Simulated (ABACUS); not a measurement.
## Tm: geometry relaxation (part 2 of 2)

The same run, continued: Tm (2 atoms in the cell); Kohn-Sham DFT of a periodic cell, PBE, PseudoDojo NC SR 0.4.1 PBE standard, lanthanides 3+ (f in core), no spin polarisation (ABACUS 3.10.1); cutoff 680.28 eV, 6×6×4 k-mesh, fermi-dirac of 0.05 eV. The structure derives from an entry of the Crystallography Open Database. It belongs to a series of runs on one base structure; here: strain_along_c = -0.03.

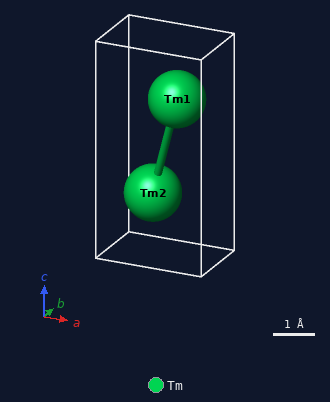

Fig. 1: The input geometry (ball-and-stick view of the cell of the calculation, seen slightly off an axis; atoms are numbered from 1 in the order of the input).

**Log, continued**
```
----------------------------------------------------------
 E_KohnSham     -183.4404722481      -2495.8356663856
 E_Harris       -183.4396744731      -2495.8248120991
 E_Fermi        0.7762267492         10.5611067296
----------------------------------------------------------

 PW ALGORITHM --------------- ION=   1  ELEC=   6--------------------------------

 Density error is 4.35001745859e-09
                          Error Threshold = 2.49213478318e-10
----------------------------------------------------------
     Energy           Rydberg                 eV
----------------------------------------------------------
 E_KohnSham     -183.4404722516      -2495.8356664323
 E_KS(sigma->0) -183.4396339958      -2495.8242613776
 E_Harris       -183.4407235547      -2495.8390855868
 E_band         -21.3656450068       -290.6945135375
 E_one_elec     -43.2262101079       -588.1227604129
 E_Hartree      26.4045097261        359.2517851718
 E_xc           -46.5803814475       -633.7586026997
 E_Ewald        -120.0367139108      -1633.1832783821
 E_entropy(-TS) -0.0016765115        -0.0228101094
 E_descf        0.0000000000         0.0000000000
 E_exx          0.0000000000         0.0000000000
 E_Fermi        0.7762450547         10.5613557883
----------------------------------------------------------

 charge density convergence is achieved
 final etot is -2495.8356664 eV
 EFERMI = 10.561355788 eV

 STATE ENERGY(eV) AND OCCUPATIONS    NSPIN == 1
 1/6 kpoint (Cartesian) = 0.0000 0.0000 0.0000 (2369 pws)
       1       -41.9381      0.0138889
       2       -41.8802      0.0138889
       3       -15.1280      0.0138889
       4       -14.6011      0.0138889
       5       -14.6011      0.0138889
       6       -14.4830      0.0138889
       7       -14.4830      0.0138889
       8       -14.4144      0.0138889
       9        4.80323      0.0138889
      10        8.24246      0.0138889
      11        11.7094    1.48091e-12
      12        12.5420    8.68444e-20
      13        12.5420    8.68444e-20
      14        13.2344    8.41877e-26
      15        13.3549    7.55728e-27

 2/6 kpoint (Cartesian) = -0.047114 0.027201 0.0000 (2375 pws)
       1       -41.9294      0.0833333
       2       -41.8784      0.0833333
       3       -15.0740      0.0833333
       4       -14.6962      0.0833333
       5       -14.6352      0.0833333
       6       -14.5830      0.0833333
       7       -14.4941      0.0833333
       8       -14.4447      0.0833333
       9        5.45133      0.0833333
      10        8.83829      0.0833333
      11        11.0849    2.36015e-06
      12        11.4778    9.13788e-10
      13        12.6842    3.03649e-20
      14        13.1000    7.41470e-24
      15        13.1598    2.24312e-24

 3/6 kpoint (Cartesian) = -0.094229 0.054403 0.0000 (2355 pws)
       1       -41.9101      0.0833333
       2       -41.8767      0.0833333
       3       -14.9407      0.0833333
       4       -14.8878      0.0833333
       5       -14.7689      0.0833333
       6       -14.6980      0.0833333
       7       -14.5307      0.0833333
       8       -14.5205      0.0833333
       9        7.05338      0.0833333
      10        9.49596      0.0833333
      11        10.0726      0.0833286
      12        10.5772      0.0351002
      13        12.3784    1.37452e-17
      14        12.4201    5.97159e-18
      15        12.5066    1.05815e-18

 4/6 kpoint (Cartesian) = 0.14134 0.24481 0.0000 (2346 pws)
       1       -41.8977      0.0416667
       2       -41.8786      0.0416667
       3       -14.9839      0.0416667
       4       -14.8559      0.0416667
       5       -14.8399      0.0416667
       6       -14.7278      0.0416667
       7       -14.6080      0.0416667
       8       -14.5349      0.0416667
       9        8.31028      0.0416667
      10        9.10052      0.0416667
      11        9.64984      0.0416667
      12        10.2657      0.0415543
      13        12.1326    9.38656e-16
      14        12.3015    3.19761e-17
      15        13.0762    5.97753e-24

 5/6 kpoint (Cartesian) = -0.047114 0.081604 0.0000 (2361 pws)
       1       -41.9153      0.0833333
       2       -41.8768      0.0833333
       3       -14.9792      0.0833333
       4       -14.7927      0.0833333
       5       -14.7816      0.0833333
       6       -14.6446      0.0833333
       7       -14.5425      0.0833333
       8       -14.5043      0.0833333
       9        6.60687      0.0833333
      10        9.69288      0.0833333
      11        10.3604      0.0818620
      12        10.5730      0.0368546
      13        12.1562    1.17112e-15
      14        12.2334    2.49968e-16
      15        12.9007    3.99206e-22

 6/6 kpoint (Cartesian) = 0.14134 0.19041 0.0000 (2345 pws)
       1       -41.8978       0.166667
       2       -41.8786       0.166667
       3       -14.9357       0.166667
       4       -14.8414       0.166667
       5       -14.8341       0.166667
       6       -14.7465       0.166667
       7       -14.6062       0.166667
       8       -14.5914       0.166667
       9        8.30277       0.166667
      10        9.67413       0.166667
      11        9.77004       0.166667
      12        10.1697       0.166601
      13        11.8924    4.57602e-13
      14        12.3052    1.18908e-16
      15        12.8303    3.26562e-21

------------------------------------------------------------------------------------------
 TOTAL-FORCE (eV/Angstrom)
------------------------------------------------------------------------------------------
                       Tm1         0.0000000000         0.0000000000         0.0000000000
                       Tm2         0.0000000000         0.0000000000         0.0000000000
------------------------------------------------------------------------------------------

----------------------------------------------------------------
 TOTAL-STRESS (KBAR)
----------------------------------------------------------------
         4.6807635025        -0.0000000000         0.0000000000
        -0.0000000000         4.6807635025        -0.0000000000
         0.0000000000         0.0000000000        17.6865631493
----------------------------------------------------------------
 TOTAL-PRESSURE: 9.016030 KBAR

 --------------------------------------------
 !FINAL_ETOT_IS -2495.8356664323164296 eV
 --------------------------------------------
```

**File opt.log**
```
       Step          Energy          fmax
LBFGS:    0    -2495.835666        0.000000
```

**Standard output**
```
ABACUS v3.10.1

               Atomic-orbital Based Ab-initio Computation at UStc

 UNIFORM GRID DIM        : 32 * 32 * 45
 UNIFORM GRID DIM(BIG)   : 32 * 32 * 45
 ---------------------------------------------------------
 Self-consistent calculations for electrons
 ---------------------------------------------------------
 SPIN    KPOINTS         PROCESSORS  THREADS
 1       21              4           4
 ---------------------------------------------------------
 Use plane wave basis
 ---------------------------------------------------------
 ELEMENT NATOM       XC
 Tm      2
 ---------------------------------------------------------
 Initial plane wave basis and FFT box
 ---------------------------------------------------------
 -------------------------------------------
 SELF-CONSISTENT :
 -------------------------------------------
 START CHARGE      : atomic
 ITER       ETOT/eV          EDIFF/eV         DRHO
 DA1     -2.49581999e+03   0.00000000e+00   1.2324e-02
 DA2     -2.49583475e+03  -1.47533095e-02   9.3485e-04
 DA3     -2.49583560e+03  -8.52306441e-04   3.4707e-05
 DA4     -2.49583567e+03  -6.62102597e-05   2.9472e-07
 DA5     -2.49583567e+03  -1.12047600e-06   5.4827e-08
 DA6     -2.49583567e+03  -4.66809253e-08   4.3500e-09
----------------------------------------------------------------
 TOTAL-STRESS (KBAR)
----------------------------------------------------------------
         4.6807635025        -0.0000000000         0.0000000000
        -0.0000000000         4.6807635025        -0.0000000000
         0.0000000000         0.0000000000        17.6865631493
----------------------------------------------------------------
 TOTAL-PRESSURE: 9.016030 KBAR
```

The run was set up as follows.

**Input**
```python
"""Relaxation by an ASE optimiser with ABACUS as a small file-based calculator."""
import re
import subprocess
import numpy as np
from ase.calculators.calculator import Calculator, all_changes
from ase.io import read
from ase.optimize import LBFGS
from ase.stress import full_3x3_to_voigt_6_stress
from ase.units import Bohr, GPa

atoms = read("POSCAR")
atoms = atoms[(-atoms.numbers).argsort(kind="stable")]  # ABACUS lists atoms element by element
pseudo = {'Tm': 'Tm.upf'}
orbital = {}
magmoms = None
kmesh = [6, 6, 4]
params = {
    'suffix': 'Tm',
    'calculation': 'scf',
    'basis_type': 'pw',
    'pseudo_dir': './',
    'symmetry': 1,
    'dft_functional': 'pbe',
    'ecutwfc': 50,
    'pseudo_rcut': 10,
    'nspin': 1,
    'nbands': 15,
    'ks_solver': 'dav',
    'smearing_method': 'fd',
    'smearing_sigma': 0.00367493,
    'scf_thr': 1e-08,
    'scf_nmax': 100,
    'mixing_type': 'broyden',
    'mixing_beta': 0.7,
    'cal_force': 1,
    'cal_stress': 1,
    'kpar': 4,
}


def write_input(atoms):
    symbols = atoms.get_chemical_symbols()
    elements = list(dict.fromkeys(symbols))
    lines = ["ATOMIC_SPECIES"] + [f"{e} {atoms.get_masses()[symbols.index(e)]:.4f} {pseudo[e]}" for e in elements]
    if orbital:
        lines += ["", "NUMERICAL_ORBITAL"] + [orbital[e] for e in elements]
    lines += ["", "LATTICE_CONSTANT", f"{1 / Bohr:.10f}", "", "LATTICE_VECTORS"]
    lines += [" ".join(f"{x:.10f}" for x in v) for v in atoms.cell]
    lines += ["", "ATOMIC_POSITIONS", "Direct"]
    for e in elements:
        lines += ["", e, "0.0", str(symbols.count(e))]
        for i, p in enumerate(atoms.get_scaled_positions(wrap=False)):
            if symbols[i] == e:
                mag = "" if magmoms is None else " mag " + " ".join(str(x) for x in (magmoms[i] if isinstance(magmoms[i], list) else [magmoms[i]]))
                lines.append(" ".join(f"{x:.10f}" for x in p) + " 1 1 1" + mag)
    open("STRU", "w").write("\n".join(lines) + "\n")
    open("KPT", "w").write("K_POINTS\n0\nGamma\n%d %d %d 0 0 0\n" % tuple(kmesh))
    open("INPUT", "w").write("INPUT_PARAMETERS\n" + "".join(f"{k:<20s}{v}\n" for k, v in params.items()))


class Abacus(Calculator):
    implemented_properties = ["energy", "free_energy", "forces", "stress"]

    def calculate(self, atoms=None, properties=("energy",), system_changes=all_changes):
        super().calculate(atoms, properties, system_changes)
        write_input(self.atoms)
        subprocess.run(['mpirun', '-np', '4', 'abacus'], check=True)
        log = open("OUT.Tm/running_scf.log").read()
        if "charge density convergence is achieved" not in log:
            raise RuntimeError("SCF not converged")
        rows = lambda title, n: np.array([l.split()[-3:] for l in log.split(title)[-1].split("\n")[2:2 + n]], float)
        energy = float(re.findall(r"FINAL_ETOT_IS (\S+)", log)[-1])
        stress = -rows("TOTAL-STRESS", 3) / 10 * GPa  # ABACUS prints kbar, compression positive
        self.results = dict(energy=energy, free_energy=energy, forces=rows("TOTAL-FORCE", len(self.atoms)), stress=full_3x3_to_voigt_6_stress(stress))


atoms.calc = Abacus()
opt = LBFGS(atoms, logfile="opt.log", trajectory="relax.traj")
print("optimiser converged:", opt.run(fmax=0.02, steps=60))
```

**File POSCAR**
```
Tm
1.0
    3.5375000000      0.0000000000      0.0000000000
   -1.7687500000      3.0635648659      0.0000000000
    0.0000000000      0.0000000000      5.3879620000
Tm
2
Direct
    0.6666666667      0.3333333333      0.7500000000
    0.3333333333      0.6666666667      0.2500000000
```

**File INPUT**
```
INPUT_PARAMETERS
suffix              Tm
calculation         scf
basis_type          pw
pseudo_dir          ./
symmetry            1
dft_functional      pbe
ecutwfc             50
pseudo_rcut         10
nspin               1
nbands              15
ks_solver           dav
smearing_method     fd
smearing_sigma      0.00367493
scf_thr             1e-08
scf_nmax            100
mixing_type         broyden
mixing_beta         0.7
cal_force           1
cal_stress          1
kpar                4
```

**File STRU**
```
ATOMIC_SPECIES
Tm 168.9342 Tm.upf

LATTICE_CONSTANT
1.8897261258

LATTICE_VECTORS
3.5375000000 0.0000000000 0.0000000000
-1.7687500000 3.0635648659 0.0000000000
0.0000000000 0.0000000000 5.3879620000

ATOMIC_POSITIONS
Direct

Tm
0.0
2
0.6666666667 0.3333333333 0.7500000000 1 1 1
0.3333333333 0.6666666667 0.2500000000 1 1 1
```

**File KPT**
```
K_POINTS
0
Gamma
6 6 4 0 0 0
```

Launched with:
```bash
OMP_NUM_THREADS=1 python run_abacus.py > log
```

**Summary**

- outcome: converged
- space group (tolerance 0.01 Å): P6₃/mmc (194)
- electrons treated: 22
- free energy: −2495.8357 eV
- Fermi energy: 10.561 eV
- gap on the k-point mesh: none (metallic)
- pressure: 0.90 GPa
- final volume: 58.39 Å³
- largest force (length of the vector): under 0.001 eV/Å
- hardware: 4 threads of Intel Xeon (Granite Rapids), 12 GiB of memory available, shared host

Points of doubt noted for this run: f electrons in core.
